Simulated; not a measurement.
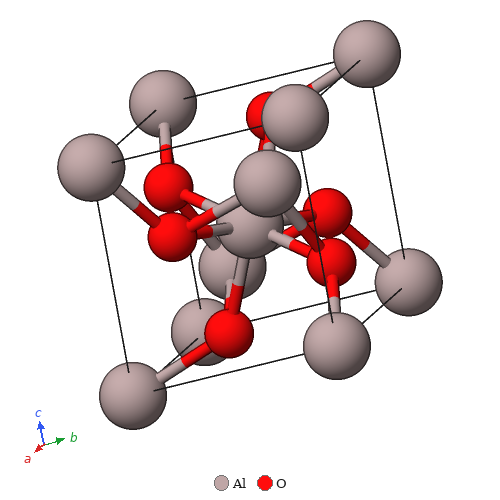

The system is Al₂O₃ (R-3, No. 148; 10 atoms in the cell); the picture shows the reference structure. The energy is mapped over a free internal coordinate and the cell. First axis: shift of O5 along [1 0 0] of the conventional cell, Cartesian (−0.5 0.87 0), its symmetry partners moved as symmetry demands (measured in the relaxed cell). Second axis: c/a of the conventional cell at fixed volume. Nothing is relaxed (all other coordinates fixed). The grid has 7 × 7 points. Points are written as (first, second). Energies are in meV/atom, from the lowest grid point. These are results of DFT LDA, scalar-relativistic, plane waves, PAW, not measurements. Settings: cutoff 520 eV, k-mesh 6×6×6, gaussian smearing 0.05 eV, no spin polarisation.

Its coordinates:

```xyz
10
Lattice="2.3854 1.3772 4.4310 -2.3854 1.3772 4.4310 0.0000 -2.7544 4.4310" Properties=species:S:1:pos:R:3 pbc="T T T"
Al    0.0000    0.0000    0.0000
Al    0.0000    0.0000    6.6465
Al    0.0000    0.0000    9.2195
Al    0.0000    0.0000    4.0736
O     0.6840   -1.2910    5.4281
O     1.4601   -0.0532    7.8650
O    -0.7761   -1.2379    7.8650
O     0.7761    1.2379    5.4281
O    -1.4601    0.0532    5.4281
O    -0.6840    1.2910    7.8650
```

The input of one point:

```yaml
crystal:
  lattice:
    - [2.3854043343, 1.3772138345, 4.4310166748]
    - [-2.3854043343, 1.3772138345, 4.4310166748]
    - [0.0, -2.754427669, 4.4310166749]
  atoms:
    - { symbol: Al, position: [0.0, 0.0, 0.0] }
    - { symbol: Al, position: [0.5, 0.5, 0.5] }
    - { symbol: Al, position: [0.6935566717, 0.6935566717, 0.6935566717] }
    - { symbol: Al, position: [0.3064433283, 0.3064433283, 0.3064433283] }
    - { symbol: O, position: [0.3954650873, 0.1087328696, 0.7208154607] }
    - { symbol: O, position: [0.8912671304, 0.2791845393, 0.6045349127] }
    - { symbol: O, position: [0.2791845393, 0.6045349127, 0.8912671304] }
    - { symbol: O, position: [0.7208154607, 0.3954650873, 0.1087328696] }
    - { symbol: O, position: [0.1087328696, 0.7208154607, 0.3954650873] }
    - { symbol: O, position: [0.6045349127, 0.8912671304, 0.2791845393] }
basis:
  ecutwfc: 520.0
kpoints:
  mp_grid: { grid: [6, 6, 6] }
hamiltonian:
  xc: lda
  pseudopotentials: { kind: paw, paw: { folder: soft_1 } }
scf:
  occupations: { method: gaussian, width: 0.05 }
output:
  forces: true
  stress: true
  eigenvalues: true
  write_density: true
  write_potential: true
  elf: true
  volumetric_format: npy
```

Range: shift of O5 along [1 0 0] of the conventional cell, Cartesian (−0.5 0.87 0), its symmetry partners moved as symmetry demands (measured in the relaxed cell) from −0.218 to 0.218 Å; c/a of the conventional cell at fixed volume from 2.424 to 3.149.

> What will the energy surface look like?

The lowest grid point is at (0.000 Å, 2.786). No other kind of well shows on this grid. The highest grid point, (0.218 Å, 3.149), lies 593 meV/atom above the lowest. Round the minimum the two coordinates are weakly coupled (coupling 0.09 in units of the two stiffnesses). The gap on the k-mesh is 6.2 eV at the lowest point and runs from 3.4 to 6.2 eV over the map.

```csv
"second ↓, first →",−0.218,−0.145,−0.073,0.000,0.073,0.145,0.218
3.149,369,225,135,111,167,320,593
3.028,318,172,79,51,102,249,514
2.907,289,141,45,13,59,200,459
2.786,283,134,36,0,41,177,429
2.666,305,154,53,14,50,180,427
2.545,356,204,101,58,90,214,455
2.424,438,286,181,135,162,281,516
```

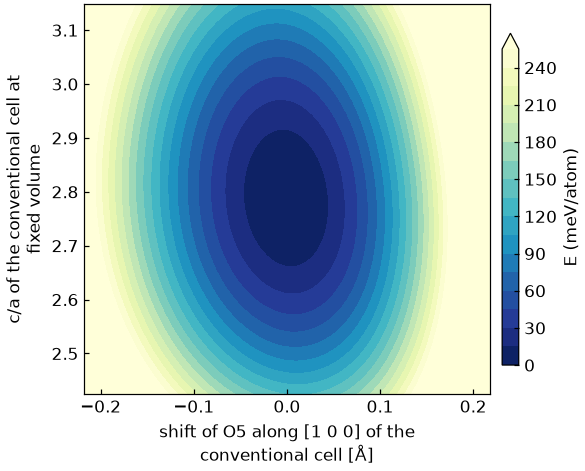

Drawn: filled contours, one colour for all values above the top of the scale. Between grid points the surface is interpolated.

Each point was launched as `dft run input.yaml --threads 2 --pin off --max-ram 4096MiB --backend cpu --events-out ev --progress --plain --runs-dir out`. The whole map (49 points run) took 8.4 min on 2 threads of Arm Neoverse N1, on a shared host.
